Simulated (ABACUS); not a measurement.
## Geometry relaxation, with input and output: C (part 4 of 4)

C (4 atoms in the cell); Kohn-Sham DFT of a periodic cell, SCAN, SG15 ONCV 1.2 PBE, no spin polarisation (ABACUS 3.10.1); cutoff 1292.54 eV, 8×8×4 k-mesh, fermi-dirac of 0.05 eV. The structure derives from an entry of the Crystallography Open Database.

Geometry of the input (Å; fractional positions):
```
2.5221  0.0000  0.0000
-1.2611  2.1842  0.0000
0.0000  0.0000  4.1186
C  0.6667  0.3333  0.9375
C  0.3333  0.6667  0.4375
C  0.6667  0.3333  0.5625
C  0.3333  0.6667  0.0625
```

The program's output, continued
```
 -------------------------------------------

[... set-up of the moved cell ...]

 PW ALGORITHM --------------- ION=   8  ELEC=   1--------------------------------
 Notice: Threshold on eigenvalues was too large.
 hsover_error=0.160000 > DRHO=0.000000
 Origin diag ethr = 0.010000
 New diag ethr = 0.000000

 Density error is 0.000000073819
                          Error Threshold = 0.000000000432
----------------------------------------------------------
     Energy           Rydberg                 eV
----------------------------------------------------------
 E_KohnSham     -45.4986014188       -619.0402303259
 E_Harris       -45.4993523754       -619.0504476148
 E_Fermi        1.1508056078         15.6575135568
----------------------------------------------------------

 PW ALGORITHM --------------- ION=   8  ELEC=   2--------------------------------

 Density error is 0.000000004009
                          Error Threshold = 0.000000000461
----------------------------------------------------------
     Energy           Rydberg                 eV
----------------------------------------------------------
 E_KohnSham     -45.4986014257       -619.0402304209
 E_KS(sigma->0) -45.4986014257       -619.0402304209
 E_Harris       -45.4987797763       -619.0426570046
 E_band         4.6260660335         62.9408573798
 E_one_elec     15.9550253285        217.0792562017
 E_Hartree      3.9380435762         53.5798316087
 E_xc           -14.2026397754       -193.2368275874
 E_Ewald        -51.1890305550       -696.4624906439
 E_entropy(-TS) 0.0000000000         0.0000000000
 E_descf        0.0000000000         0.0000000000
 E_exx          0.0000000000         0.0000000000
 E_Fermi        1.1507649045         15.6569597597
----------------------------------------------------------

 charge density convergence is achieved
 final etot is -619.04023042093 eV
 EFERMI = 15.65695975969 eV

 STATE ENERGY(eV) AND OCCUPATIONS    NSPIN == 1
 1/8 kpoint (Cartesian) = 0.00000 0.00000 0.00000 (2359 pws)
       1      -9.275776       0.007812
       2      -3.531867       0.007812
       3      -0.619702       0.007812
       4      10.471535       0.007812
       5      10.471535       0.007812
       6      13.174288       0.007812
       7      13.712295       0.007812
       8      13.712295       0.007812
       9      19.201326       0.000000
      10      19.201326       0.000000
      11      19.596255       0.000000
      12      22.257078       0.000000

 2/8 kpoint (Cartesian) = -0.04998 0.02886 0.00000 (2409 pws)
       1      -8.870476       0.046875
       2      -3.161879       0.046875
       3      -0.252497       0.046875
       4       8.592557       0.046875
       5       9.714407       0.046875
       6      12.109255       0.046875
       7      12.598054       0.046875
       8      13.029224       0.046875
       9      19.292819       0.000000
      10      20.199035       0.000000
      11      20.212092       0.000000
      12      23.529772       0.000000

 3/8 kpoint (Cartesian) = -0.09996 0.05771 0.00000 (2399 pws)
       1      -7.667115       0.046875
       2      -2.061350       0.046875
       3       0.747543       0.046875
       4       4.967215       0.046875
       5       8.347311       0.046875
       6       8.892497       0.046875
       7      11.050541       0.046875
       8      11.756386       0.046875
       9      19.032580       0.000000
      10      21.278399       0.000000
      11      21.818317       0.000000
      12      24.550921       0.000000

 4/8 kpoint (Cartesian) = -0.14994 0.08657 0.00000 (2395 pws)
       1      -5.729778       0.046875
       2      -0.276504       0.046875
       3       0.510849       0.046875
       4       3.056305       0.046875
       5       5.522671       0.046875
       6       7.313788       0.046875
       7       8.932436       0.046875
       8      10.774254       0.046875
       9      18.684977       0.000000
      10      22.310333       0.000000
      11      22.576155       0.000000
      12      23.007806       0.000000

 5/8 kpoint (Cartesian) = 0.19992 0.34627 0.00000 (2376 pws)
       1      -3.847248       0.023438
       2      -1.789905       0.023438
       3       1.556043       0.023438
       4       3.121632       0.023438
       5       4.008749       0.023438
       6       6.944261       0.023438
       7       7.529712       0.023438
       8      10.420471       0.023438
       9      18.522698       0.000000
      10      22.347167       0.000000
      11      22.703499       0.000000
      12      22.747903       0.000000

 6/8 kpoint (Cartesian) = -0.04998 0.08657 0.00000 (2413 pws)
       1      -8.065778       0.046875
       2      -2.426461       0.046875
       3       0.440792       0.046875
       4       6.355303       0.046875
       5       8.048733       0.046875
       6      10.105552       0.046875
       7      11.646828       0.046875
       8      11.650128       0.046875
       9      20.367758       0.000000
      10      20.465733       0.000000
      11      21.137006       0.000000
      12      24.589819       0.000000

[... levels at 2 further k points ...]

------------------------------------------------------------------------------------------
 TOTAL-FORCE (eV/Angstrom)
------------------------------------------------------------------------------------------
                        C1         0.0000000000         0.0000000000        -0.0005670520
                        C2         0.0000000000         0.0000000000        -0.0005670520
                        C3         0.0000000000         0.0000000000         0.0005670520
                        C4         0.0000000000         0.0000000000         0.0005670520
------------------------------------------------------------------------------------------

----------------------------------------------------------------
 TOTAL-STRESS (KBAR)
----------------------------------------------------------------
        -0.1525758152         0.0000000000         0.0000000000
         0.0000000000        -0.1525758152         0.0000000000
         0.0000000000         0.0000000000         0.0672608819
----------------------------------------------------------------
 TOTAL-PRESSURE: -0.079297 KBAR

 Largest gradient in force is 0.000567 eV/A.
 Threshold is 0.010000 eV/A.

 Largest gradient in stress is 0.152576 kbar.
 Threshold is 0.500000 kbar.

 Relaxation is converged!

 --------------------------------------------
 !FINAL_ETOT_IS -619.0402304209293334 eV
 --------------------------------------------
```

Trajectory as extended XYZ (Å, eV, eV/Å), 8 frames, from step=0 to step=7
```
4
Lattice="2.5221 0.0000 0.0000 -1.2611 2.1842 0.0000 0.0000 0.0000 4.1186" Properties=species:S:1:pos:R:3:forces:R:3 step=0 energy=-619.01670 pressure_GPa=-2.57
C     1.2611    0.7281    3.8612    0.0000   0.0000  -0.0532
C     0.0000    1.4561    1.8019    0.0000   0.0000  -0.0532
C     1.2611    0.7281    2.3167    0.0000   0.0000   0.0532
C     0.0000    1.4561    0.2574    0.0000   0.0000   0.0532
4
Lattice="2.4733 0.0000 0.0000 -1.2366 2.1419 0.0000 0.0000 0.0000 4.2219" Properties=species:S:1:pos:R:3:forces:R:3 step=1 energy=-618.99673 pressure_GPa=3.82
C     1.2366    0.7140    3.9553    0.0000   0.0000   0.1718
C     0.0000    1.4279    1.8443    0.0000   0.0000   0.1718
C     1.2366    0.7140    2.3775    0.0000   0.0000  -0.1718
C     0.0000    1.4279    0.2666    0.0000   0.0000  -0.1718
4
Lattice="2.5014 0.0000 0.0000 -1.2507 2.1663 0.0000 0.0000 0.0000 4.1623" Properties=species:S:1:pos:R:3:forces:R:3 step=2 energy=-619.04020 pressure_GPa=-0.24
C     1.2507    0.7221    3.9010    0.0000   0.0000   0.0332
C     0.0000    1.4442    1.8198    0.0000   0.0000   0.0332
C     1.2507    0.7221    2.3425    0.0000   0.0000  -0.0332
C     0.0000    1.4442    0.2613    0.0000   0.0000  -0.0332
4
Lattice="2.5014 0.0000 0.0000 -1.2507 2.1663 0.0000 -0.0000 0.0000 4.1623" Properties=species:S:1:pos:R:3:forces:R:3 step=3 energy=-619.04020 pressure_GPa=-0.24
C     1.2507    0.7221    3.9010    0.0000   0.0000   0.0330
C     0.0000    1.4442    1.8198    0.0000   0.0000   0.0330
C     1.2507    0.7221    2.3425    0.0000   0.0000  -0.0330
C     0.0000    1.4442    0.2613    0.0000   0.0000  -0.0330
4
Lattice="2.5004 0.0000 0.0000 -1.2502 2.1654 -0.0000 -0.0000 0.0000 4.1609" Properties=species:S:1:pos:R:3:forces:R:3 step=4 energy=-619.04004 pressure_GPa=0.30
C     1.2502    0.7218    3.9011    0.0000   0.0000  -0.0828
C     0.0000    1.4436    1.8207    0.0000   0.0000  -0.0828
C     1.2502    0.7218    2.3402    0.0000   0.0000   0.0828
C     0.0000    1.4436    0.2598    0.0000   0.0000   0.0828
4
Lattice="2.5011 0.0000 0.0000 -1.2506 2.1660 -0.0000 -0.0000 0.0000 4.1619" Properties=species:S:1:pos:R:3:forces:R:3 step=5 energy=-619.04023 pressure_GPa=-0.08
C     1.2506    0.7220    3.9011    0.0000   0.0000  -0.0015
C     0.0000    1.4440    1.8201    0.0000   0.0000  -0.0015
C     1.2506    0.7220    2.3418    0.0000   0.0000   0.0015
C     0.0000    1.4440    0.2609    0.0000   0.0000   0.0015
4
Lattice="2.5009 0.0000 0.0000 -1.2505 2.1658 -0.0000 -0.0000 0.0000 4.1613" Properties=species:S:1:pos:R:3:forces:R:3 step=6 energy=-619.04023 pressure_GPa=0.06
C     1.2505    0.7219    3.9004    0.0000   0.0000   0.0020
C     0.0000    1.4439    1.8198    0.0000   0.0000   0.0020
C     1.2505    0.7219    2.3415    0.0000   0.0000  -0.0020
C     0.0000    1.4439    0.2609    0.0000   0.0000  -0.0020
4
Lattice="2.5010 0.0000 0.0000 -1.2505 2.1659 -0.0000 -0.0000 0.0000 4.1616" Properties=species:S:1:pos:R:3:forces:R:3 step=7 energy=-619.04023 pressure_GPa=-0.01
C     1.2505    0.7220    3.9007    0.0000   0.0000  -0.0006
C     0.0000    1.4440    1.8199    0.0000   0.0000  -0.0006
C     1.2505    0.7220    2.3417    0.0000   0.0000   0.0006
C     0.0000    1.4440    0.2609    0.0000   0.0000   0.0006
```

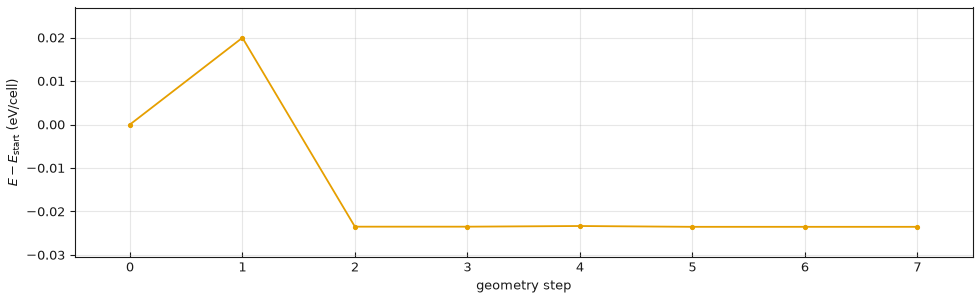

*Progress of the relaxation, step by step (steps are counted from 0).*

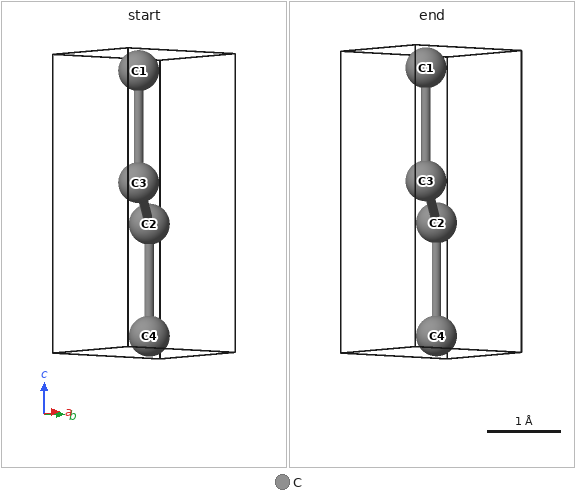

*Before (left) and after (right) the relaxation, at one scale (ball-and-stick view of the cell of the calculation, seen at an oblique angle).*

The atoms keep their places relative to the cell (all moves are under 0.005 Å). Cell: a = b 2.522 → 2.501 Å (−0.8 %), c 4.119 → 4.162 Å (+1.0 %). Volume −0.6 %. Among the contacts that change: C1–C3 1.544 → 1.559 Å, C1–C4 1.544 → 1.535 Å. The space group stays P6_3/mmc (No. 194). The energy falls by 23.5 meV per cell of the calculation in 7 geometry steps. Largest force component: 0.053 eV/Å at the start, 0.00057 eV/Å at the end. Pressure: −2.57 GPa at the start and −0.01 GPa at the end. (Atoms are counted from 1 in the order of the input.)
